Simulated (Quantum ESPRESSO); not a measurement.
# LiO: 7 runs along one coordinate

System: LiO (Pm-3m, 2 atoms in the cell).
Method: Kohn-Sham DFT of a periodic cell, LDA, PseudoDojo 0.4.1 SR LDA standard, no spin polarisation (Quantum ESPRESSO 7.5).

The 7 runs differ only in the geometry, by an even scaling of the cell at fixed fractional positions. The structure derives from a Materials Project entry.

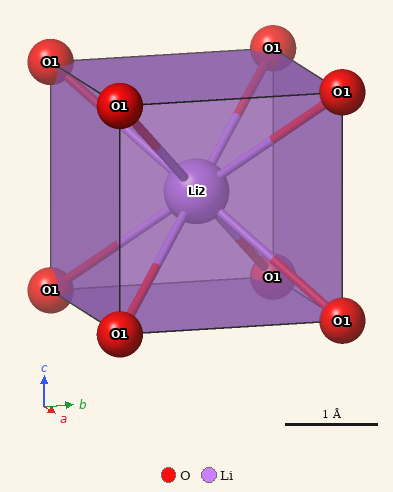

Figure 1. The structure of run 4 (polyhedral view of the cell of the calculation, seen slightly off an axis; polyhedra are completed across the faces of the cell; atoms are numbered from 1 in the order of the input).

### Input of run 4
```
&CONTROL
  calculation = 'scf'
  prefix = 'pwscf'
  outdir = './tmp'
  pseudo_dir = './pseudo'
  tprnfor = .true.
  tstress = .true.
  disk_io = 'low'
/
&SYSTEM
  ibrav = 0
  nat = 2
  ntyp = 2
  ecutwfc = 84
  nbnd = 10
  occupations = 'smearing'
  smearing = 'fd'
  degauss = 0.00367493
/
&ELECTRONS
  conv_thr = 4d-10
  electron_maxstep = 120
  mixing_beta = 0.5
/
ATOMIC_SPECIES
O     15.9990 O.upf
Li     6.9400 Li.upf
CELL_PARAMETERS angstrom
   2.5381210000    0.0000000000    0.0000000000
   0.0000000000    2.5381210000    0.0000000000
   0.0000000000    0.0000000000    2.5381210000
ATOMIC_POSITIONS angstrom
O      0.0000000000    0.0000000000    0.0000000000
Li     1.2690605000    1.2690605000    1.2690605000
K_POINTS automatic
10 10 10 0 0 0
```

### File bands.in of run 4
```
&CONTROL
  calculation = 'bands'
  prefix = 'pwscf'
  outdir = './tmp'
  pseudo_dir = './pseudo'
  disk_io = 'low'
  verbosity = 'high'
/
&SYSTEM
  ibrav = 0
  nat = 2
  ntyp = 2
  ecutwfc = 84
  nbnd = 10
  occupations = 'smearing'
  smearing = 'fd'
  degauss = 0.00367493
/
&ELECTRONS
  conv_thr = 1d-08
  electron_maxstep = 120
  mixing_beta = 0.5
  diago_full_acc = .true.
  startingwfc = 'random'
/
ATOMIC_SPECIES
O     15.9990 O.upf
Li     6.9400 Li.upf
CELL_PARAMETERS angstrom
   2.5381210000    0.0000000000    0.0000000000
   0.0000000000    2.5381210000    0.0000000000
   0.0000000000    0.0000000000    2.5381210000
ATOMIC_POSITIONS angstrom
O      0.0000000000    0.0000000000    0.0000000000
Li     1.2690605000    1.2690605000    1.2690605000
K_POINTS crystal
60
 0.0000000000  0.0000000000  0.0000000000 1
 0.0000000000  0.0714285714  0.0000000000 1
 0.0000000000  0.1428571429  0.0000000000 1
 0.0000000000  0.2142857143  0.0000000000 1
 0.0000000000  0.2857142857  0.0000000000 1
 0.0000000000  0.3571428571  0.0000000000 1
 0.0000000000  0.4285714286  0.0000000000 1
 0.0000000000  0.5000000000  0.0000000000 1
 0.0714285714  0.5000000000  0.0000000000 1
 0.1428571429  0.5000000000  0.0000000000 1
 0.2142857143  0.5000000000  0.0000000000 1
 0.2857142857  0.5000000000  0.0000000000 1
 0.3571428571  0.5000000000  0.0000000000 1
 0.4285714286  0.5000000000  0.0000000000 1
 0.5000000000  0.5000000000  0.0000000000 1
 0.4545454545  0.4545454545  0.0000000000 1
 0.4090909091  0.4090909091  0.0000000000 1
 0.3636363636  0.3636363636  0.0000000000 1
 0.3181818182  0.3181818182  0.0000000000 1
 0.2727272727  0.2727272727  0.0000000000 1
 0.2272727273  0.2272727273  0.0000000000 1
 0.1818181818  0.1818181818  0.0000000000 1
 0.1363636364  0.1363636364  0.0000000000 1
 0.0909090909  0.0909090909  0.0000000000 1
 0.0454545455  0.0454545455  0.0000000000 1
 0.0000000000  0.0000000000  0.0000000000 1
 0.0357142857  0.0357142857  0.0357142857 1
 0.0714285714  0.0714285714  0.0714285714 1
 0.1071428571  0.1071428571  0.1071428571 1
 0.1428571429  0.1428571429  0.1428571429 1
 0.1785714286  0.1785714286  0.1785714286 1
 0.2142857143  0.2142857143  0.2142857143 1
 0.2500000000  0.2500000000  0.2500000000 1
 0.2857142857  0.2857142857  0.2857142857 1
 0.3214285714  0.3214285714  0.3214285714 1
 0.3571428571  0.3571428571  0.3571428571 1
 0.3928571429  0.3928571429  0.3928571429 1
 0.4285714286  0.4285714286  0.4285714286 1
 0.4642857143  0.4642857143  0.4642857143 1
 0.5000000000  0.5000000000  0.5000000000 1
 0.4545454545  0.5000000000  0.4545454545 1
 0.4090909091  0.5000000000  0.4090909091 1
 0.3636363636  0.5000000000  0.3636363636 1
 0.3181818182  0.5000000000  0.3181818182 1
 0.2727272727  0.5000000000  0.2727272727 1
 0.2272727273  0.5000000000  0.2272727273 1
 0.1818181818  0.5000000000  0.1818181818 1
 0.1363636364  0.5000000000  0.1363636364 1
 0.0909090909  0.5000000000  0.0909090909 1
 0.0454545455  0.5000000000  0.0454545455 1
 0.0000000000  0.5000000000  0.0000000000 1
 0.5000000000  0.5000000000  0.0000000000 1
 0.5000000000  0.5000000000  0.0625000000 1
 0.5000000000  0.5000000000  0.1250000000 1
 0.5000000000  0.5000000000  0.1875000000 1
 0.5000000000  0.5000000000  0.2500000000 1
 0.5000000000  0.5000000000  0.3125000000 1
 0.5000000000  0.5000000000  0.3750000000 1
 0.5000000000  0.5000000000  0.4375000000 1
 0.5000000000  0.5000000000  0.5000000000 1
```

Command:
```bash
OMP_NUM_THREADS=1 pw.x -in pw.in > pw.out
OMP_NUM_THREADS=1 pw.x -in bands.in > bands.out
```

Run 2 has the same physical settings and fractional positions; its lattice vectors (Å) are:
```
   2.503818    0.000000    0.000000
   0.000000    2.503818    0.000000
   0.000000    0.000000    2.503818
```

### Results, with one run withheld

```csv
run,volume per atom (Å³),"free energy per atom, from the lowest run given (meV)",pressure (GPa)
1,7.685,0.00,−8.96
2,7.848,?,?
3,8.012,21.13,−11.74
4,8.175,33.66,−12.89
5,8.339,47.28,−13.90
6,8.502,61.88,−14.78
7,8.666,77.33,−15.56
```

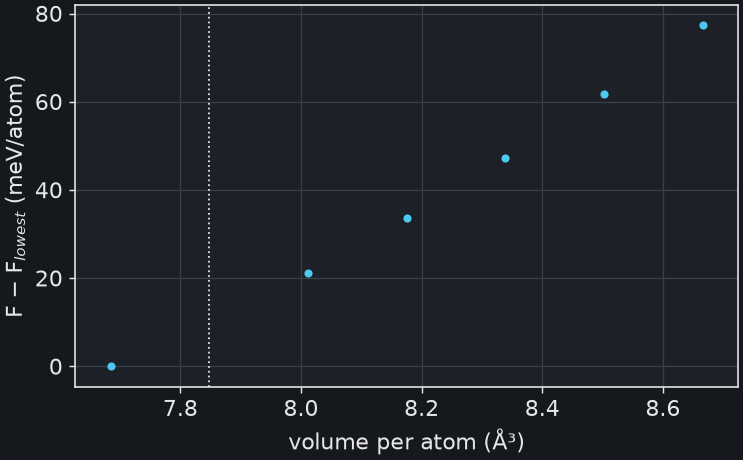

Figure 2. Free energy per atom of the runs given; the dotted line marks run 2.

Fit the runs given and predict run 2.

A cubic polynomial in V^(−2/3) (the Birch–Murnaghan form), fitted to the 6 runs given, misses them by at most 0.03 meV per atom. With x = V^(−2/3) − 0.24554 Å⁻², it reads F = 37.199 − 4114.4 x + 70794 x² + 81837 x³ (meV per atom). At run 2 it gives 9.82 meV per atom, and the run itself gives 9.86. The slope of the fit gives a pressure −dF/dV of −10.38 GPa there, and the run prints −10.44 GPa. The two needn't agree exactly: the fit is approximate, and the printed stress carries an error of its own. The fit has no minimum inside this range.

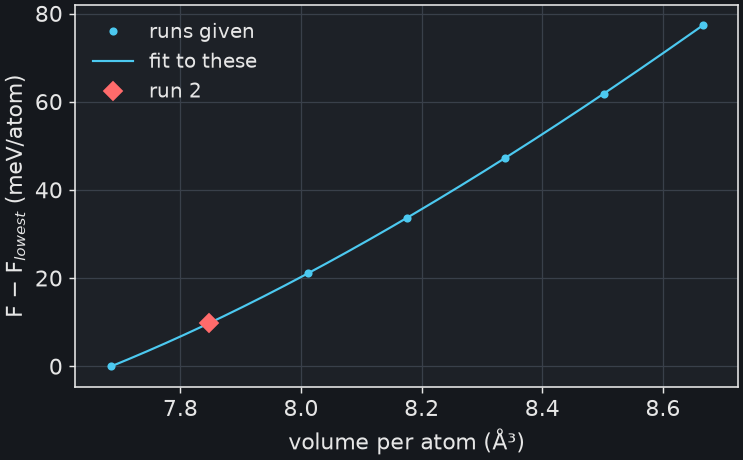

Figure 3. The fit and the withheld run.

### Some lines of the output (run 2)
```
[...]
     unit-cell volume          =     105.9265 (a.u.)^3
     number of k points=    56  Fermi-Dirac smearing, width (Ry)=  0.0037
     total energy              =     -47.22801542 Ry
     total energy              =     -47.23564397 Ry
     total energy              =     -47.23579179 Ry
     total energy              =     -47.23581780 Ry
     total energy              =     -47.23581872 Ry
     the Fermi energy is     3.5133 ev
!    total energy              =     -47.23581872 Ry
     The total energy is F=E-TS. E is the sum of the following terms:
     Computing stress (Cartesian axis) and pressure
          total   stress  (Ry/bohr**3)                   (kbar)     P=     -104.35
```

Notes: The cell holds an odd number of electrons but the run has no spin polarisation.

Wall time of the runs with 2 atoms in the input: LDA single point (6 runs), 8.4 to 9.1 s each; LDA band structure, 15 s. They ran on one thread of Arm Neoverse V1. This isn't a like-for-like benchmark. The hosts were shared with other jobs.
